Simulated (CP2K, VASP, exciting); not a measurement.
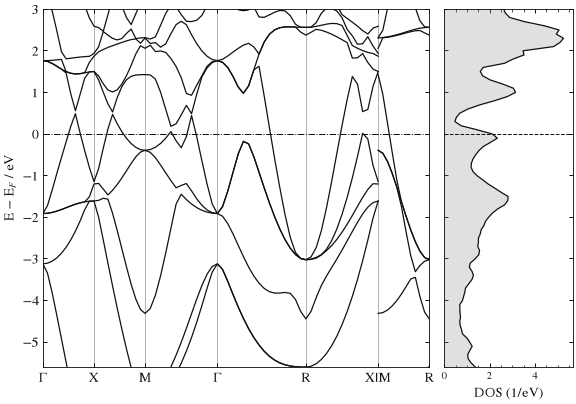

Band structure and density of states. Energies are counted from the Fermi level.

Question: Which system does the plot belong to?
A. fluorite-type HfO$_{2}$, space group Fm-3m, 3 atoms in the primitive cell (cubic a = 5.115 Å); TASK
B. TaSe$_{2}$, space group P6_3/mmc (No. 194), 6 atoms in the cell (a = 3.430 Å, c = 12.710 Å (hexagonal axes)); PBE
C. ScGa$_{3}$, space group Pm-3m (No. 221), 4 atoms in the cell (cubic a = 4.095 Å); PBE

Answer: C. A metal: bands cross the Fermi level along this path. At Γ the nearest levels lie 1.92 eV below and 1.75 eV above the Fermi level. A simple cubic lattice: the path Γ–X–M–Γ–R–X|M–R runs through the special points of its Brillouin zone.

Level of theory: PBE, all-electron LAPW+lo, shipped species files, valence relativity iora*, no spin polarisation, no spin-orbit coupling, 7×7×7 k mesh, Fermi-Dirac smearing of 0.05 eV; code exciting sodium.

Bands are joined in order of energy, so crossings between the computed points show as kinks or gaps.
